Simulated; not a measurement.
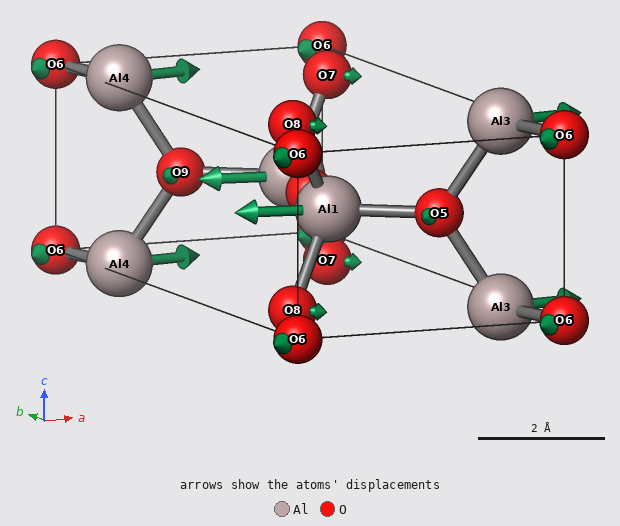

Lattice vibrations of a crystal of Al₂O₃, space group Pnnm (No. 58), at the zone centre. The optical levels lie at 64, 66, 106, 107, 139, 214, 266, 268, 320, 322, 337, 389, 423, 541, 550, 595, 655, 681 (×2), 699 (×2), 711, 732, 772, 888, 1090, 1185 cm⁻¹. One mode is drawn. The green arrows are the displacements of the atoms (eigenvector over the root of the mass), of arbitrary overall length and sign. The picture is a ball-and-stick view of the cell of the calculation, seen slightly off an axis.

Theory: DFT r2SCAN, scalar-relativistic, plane waves, PAW. (plane-wave cutoff 500 eV; k-point mesh 6 × 4 × 8; occupations gaussian; smearing width 0.05 eV; no spin polarisation)

Frequencies are those without the non-analytic (LO–TO) term.

To which level does it belong?

Answer. The level at 541 cm⁻¹. This is the B₂u mode, optical level 14 of 25, counted from below, infrared-active by symmetry. The kinetic energy is shared as Al 93 %, O 7 %.

Time and hardware: a run of the r2SCAN phonon calculation behind this took 6.7 min of wall time on 2 threads of Intel Xeon Platinum 8259CL (Skylake/Cascade Lake), with a peak memory of 1.6 GiB. The host was shared, and the program was a development build.
